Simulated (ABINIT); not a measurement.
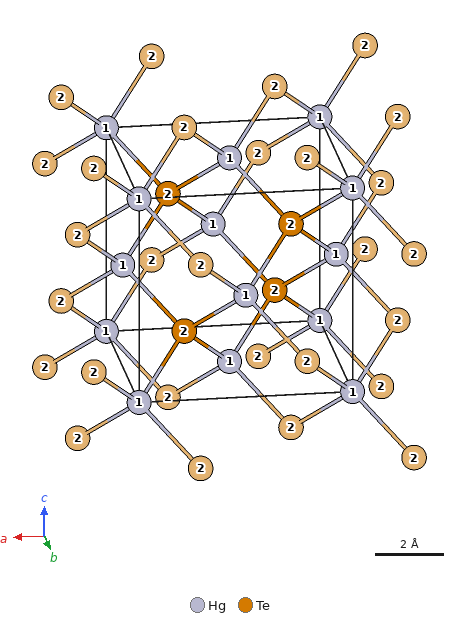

**Figure 1.** The structure (ball-and-stick view of the cell 4 times as large as that of the calculation, set on its symmetry axes, seen at an oblique angle; neighbours outside the cell are drawn fainter; atoms are numbered from 1 in the order of the input).

Run report: HgTe, optical-spectrum calculation (part 1 of 2)

HgTe (2 atoms in the cell), computed with Kohn-Sham DFT of a periodic cell, PBE, PseudoDojo NC SR PBE v0.4.1 standard, no spin polarisation (ABINIT 10.8.3).

The structure derives from an entry of the Crystallography Open Database.

## Log
```
.Version 10.8.3 of ABINIT
 DATASET    1 : space group F-4 3 m (#216); Bravais cF (face-center cubic)
================================================================================
 Values of the parameters that define the memory need for DATASET  1.
     intxc =       0    ionmov =       0      iscf =       7    lmnmax =       7
     lnmax =       7     mgfft =      48  mpssoang =       4    mqgrid =    3001
     natom =       2  nloc_mem =       1    nspden =       1   nspinor =       1
    nsppol =       1      nsym =      24    n1xccc =    2501    ntypat =       2
    occopt =       3   xclevel =       2
       mpw =        4455          nfft =      110592          nkpt =          28
================================================================================
================================================================================

 DATASET    2 : space group F-4 3 m (#216); Bravais cF (face-center cubic)
================================================================================
 Values of the parameters that define the memory need for DATASET  2.
     intxc =       0    ionmov =       0      iscf =      -3    lmnmax =       7
     lnmax =       7     mgfft =      48  mpssoang =       4    mqgrid =    3001
     natom =       2  nloc_mem =       1    nspden =       1   nspinor =       1
    nsppol =       1      nsym =      24    n1xccc =    2501    ntypat =       2
    occopt =       3   xclevel =       2
       mpw =        4455          nfft =      110592          nkpt =          28
================================================================================
================================================================================

 DATASET    3 : space group F-4 3 m (#216); Bravais cF (face-center cubic)
================================================================================
 Values of the parameters that define the memory need for DATASET  3.
     intxc =       0    ionmov =       0      iscf =       7    lmnmax =       7
     lnmax =       7     mgfft =      48  mpssoang =       4    mqgrid =    3001
     natom =       2  nloc_mem =       1    nspden =       1   nspinor =       1
    nsppol =       1      nsym =      24    n1xccc =    2501    ntypat =       2
    occopt =       3   xclevel =       2
       mpw =        4455          nfft =      110592          nkpt =          28
================================================================================
================================================================================

--------------------------------------------------------------------------------
------------- Echo of variables that govern the present computation ------------
--------------------------------------------------------------------------------
 -outvars: echo values of preprocessed input variables --------
            acell      8.5906751133E+00  8.5906751133E+00  8.5906751133E+00 Bohr
              amu      2.00590000E+02  1.27600000E+02
             ecut      3.50000000E+01 Hartree
           getden1          0
           getden2          1
           getden3          0
           getwfk1          0
           getwfk2          0
           getwfk3          2
             iscf1          7
             iscf2         -3
             iscf3          7
              ixc          11
           jdtset        1    2    3
         kptrlatt        6   -6    6     -6    6    6     -6   -6    6
          kptrlen      7.28942955E+01
            natom           2
            nband1         22
            nband2         28
            nband3         24
           nbdbuf1          0
           nbdbuf2          4
           nbdbuf3          0
           ndtset           3
            ngfft          48      48      48
             nkpt          28
            nstep1         80
            nstep2        120
            nstep3         80
             nsym          24
           ntypat           2
           occopt           3
        optdriver1          0
        optdriver2          0
        optdriver3          8
           prtden1          1
           prtden2          0
           prtden3          1
        prtebands           0
           prteig           0
           prtevk1          0
           prtevk2          0
           prtevk3          1
            prtwf1          0
            prtwf2          1
            prtwf3          1
            rprim      0.0000000000E+00  7.0710678120E-01  7.0710678120E-01
                       7.0710678120E-01  0.0000000000E+00  7.0710678120E-01
                       7.0710678120E-01  7.0710678120E-01  0.0000000000E+00
           shiftk      5.00000000E-01  5.00000000E-01  5.00000000E-01
          spgroup         216
           tolvrs1     1.00000000E-12
           tolvrs2     0.00000000E+00
           tolvrs3     0.00000000E+00
           tolwfr1     0.00000000E+00
           tolwfr2     1.00000000E-12
           tolwfr3     0.00000000E+00
           tsmear      1.83747000E-03 Hartree
            typat      1  2
         wfk_task1          0
         wfk_task2          0
         wfk_task3          7
           xangst      0.0000000000E+00  0.0000000000E+00  0.0000000000E+00
                       4.8217499968E+00  4.8217499968E+00  4.8217499968E+00
            xcart      0.0000000000E+00  0.0000000000E+00  0.0000000000E+00
                       9.1117869416E+00  9.1117869416E+00  9.1117869416E+00
             xred      0.0000000000E+00  0.0000000000E+00  0.0000000000E+00
                       7.5000000000E-01  7.5000000000E-01  7.5000000000E-01
            znucl       80.00000   52.00000

================================================================================

 chkinp: Checking input parameters for consistency, jdtset=   1.

 chkinp: Checking input parameters for consistency, jdtset=   2.

 chkinp: Checking input parameters for consistency, jdtset=   3.

================================================================================
== DATASET  1 ==================================================================

--- !DatasetInfo
iteration_state: {dtset: 1, }
dimensions: {natom: 2, nkpt: 28, mband: 22, nsppol: 1, nspinor: 1, nspden: 1, mpw: 4455, }
cutoff_energies: {ecut:  35.0, pawecutdg:  -1.0, }
electrons: {nelect:   3.60000000E+01, charge:   0.00000000E+00, occopt:   3.00000000E+00, tsmear:   1.83747000E-03, }
meta: {optdriver: 0, ionmov: 0, optcell: 0, iscf: 7, paral_kgb: 0, }
...

 Exchange-correlation functional for the present dataset will be:
  GGA: Perdew-Burke-Ernzerhof functional - ixc=11
  J.P.Perdew, K.Burke, M.Ernzerhof, PRL 77, 3865 (1996)

 Real(R)+Recip(G) space primitive vectors, cartesian coordinates (Bohr,Bohr^-1):
 R(1)=  0.0000000  6.0745246  6.0745246  G(1)= -0.0823110  0.0823110  0.0823110
 R(2)=  6.0745246  0.0000000  6.0745246  G(2)=  0.0823110 -0.0823110  0.0823110
 R(3)=  6.0745246  6.0745246  0.0000000  G(3)=  0.0823110  0.0823110 -0.0823110
 Unit cell volume ucvol=  4.4829809E+02 bohr^3
 Angles (23,13,12)=  6.00000000E+01  6.00000000E+01  6.00000000E+01 degrees

 getcut: wavevector=  0.0000  0.0000  0.0000  ngfft=  48  48  48
         ecut(hartree)=     35.000   => boxcut(ratio)=   2.09804

--- Pseudopotential description ------------------------------------------------
- pspini: atom type   1  psp file is ./Hg.upf
  80.00000  20.00000  171031                  znucl, zion, pspdat
12 -101130 3 -1 1262                          pspcod,pspxc,lmax,lloc,mmax
     nproj     2     2     2     1

- pspini: atom type   2  psp file is ./Te.upf
  52.00000  16.00000  171031                  znucl, zion, pspdat
12 -101130 2 -1 1294                          pspcod,pspxc,lmax,lloc,mmax
     nproj     2     2     2     0

   2.41922595E+03                                ecore*ucvol(ha*bohr**3)
--------------------------------------------------------------------------------

================================================================================

--- !BeginCycle
iteration_state: {dtset: 1, }
solver: {iscf: 7, nstep: 80, nline: 4, wfoptalg: 0, }
tolerances: {tolvrs: 1.00E-12, }
...

     iter   Etot(hartree)      deltaE(h)  residm     vres2
 ETOT  1  -271.24438221829    -2.712E+02 1.559E-01 1.448E+02
 ETOT  2  -271.48264075160    -2.383E-01 2.190E-02 3.838E+01
 ETOT  3  -271.48748996407    -4.849E-03 5.600E-04 1.111E+00
 ETOT  4  -271.48758067486    -9.071E-05 2.890E-04 2.199E-01
 ETOT  5  -271.48759340745    -1.273E-05 2.250E-05 3.741E-02
 ETOT  6  -271.48759502690    -1.619E-06 3.019E-05 1.333E-03
 ETOT  7  -271.48759513034    -1.034E-07 3.508E-06 6.962E-05
 ETOT  8  -271.48759513788    -7.545E-09 4.057E-06 8.180E-07
 ETOT  9  -271.48759513792    -4.098E-11 5.971E-07 7.006E-08
 ETOT 10  -271.48759513793    -6.310E-12 5.891E-07 1.631E-09
 ETOT 11  -271.48759513794    -1.211E-11 1.301E-07 3.112E-11
 ETOT 12  -271.48759513792     1.836E-11 8.643E-08 6.464E-13

 At SCF step   12       vres2   =  6.46E-13 < tolvrs=  1.00E-12 =>converged.

 Cartesian components of stress tensor (hartree/bohr^3)
  sigma(1 1)= -1.52110480E-04  sigma(3 2)=  0.00000000E+00
  sigma(2 2)= -1.52110480E-04  sigma(3 1)=  0.00000000E+00
  sigma(3 3)= -1.52110480E-04  sigma(2 1)=  0.00000000E+00

--- !ResultsGS
iteration_state: {dtset: 1, }
comment   : Summary of ground state results
lattice_vectors:
- [  0.0000000,   6.0745246,   6.0745246, ]
- [  6.0745246,   0.0000000,   6.0745246, ]
- [  6.0745246,   6.0745246,   0.0000000, ]
lattice_lengths: [   8.59068,    8.59068,    8.59068, ]
lattice_angles: [ 60.000,  60.000,  60.000, ] # degrees, (23, 13, 12)
lattice_volume:   4.4829809E+02
convergence: {deltae:  1.836E-11, res2:  6.464E-13, residm:  8.643E-08, diffor: null, }
etotal    :  -2.71487595E+02
entropy   :   0.00000000E+00
fermie    :   1.93547461E-01
cartesian_stress_tensor: # hartree/bohr^3
- [ -1.52110480E-04,   0.00000000E+00,   0.00000000E+00, ]
- [  0.00000000E+00,  -1.52110480E-04,   0.00000000E+00, ]
- [  0.00000000E+00,   0.00000000E+00,  -1.52110480E-04, ]
pressure_GPa:   4.4752E+00
xred      :
- [  0.0000E+00,   0.0000E+00,   0.0000E+00, Hg]
- [  7.5000E-01,   7.5000E-01,   7.5000E-01, Te]
cartesian_forces: # hartree/bohr
- [ -6.92606981E-31,   1.38521396E-30,  -6.92606981E-31, ]
- [  6.92606981E-31,  -1.38521396E-30,   6.92606981E-31, ]
force_length_stats: {min:   1.69653369E-30, max:   1.69653369E-30, mean:   1.69653369E-30, }
...

 Integrated electronic density in atomic spheres:
 ------------------------------------------------
 Atom  Sphere_radius  Integrated_density
    1        2.00000         16.50799746
    2        2.00000         11.93789313
================================================================================

 ----iterations are completed or convergence reached----

 Mean square residual over all n,k,spin=   35.873E-11; max=  86.426E-09
 reduced coordinates (array xred) for    2 atoms
       0.000000000000      0.000000000000      0.000000000000
       0.750000000000      0.750000000000      0.750000000000
 rms dE/dt=  8.4145E-30; max dE/dt=  8.4145E-30; dE/dt below (all hartree)
    1       0.000000000000      0.000000000000      0.000000000000
    2       0.000000000000     -0.000000000000      0.000000000000

 cartesian coordinates (angstrom) at end:
    1      0.00000000000000     0.00000000000000     0.00000000000000
    2      4.82174999680108     4.82174999680108     4.82174999680108
```
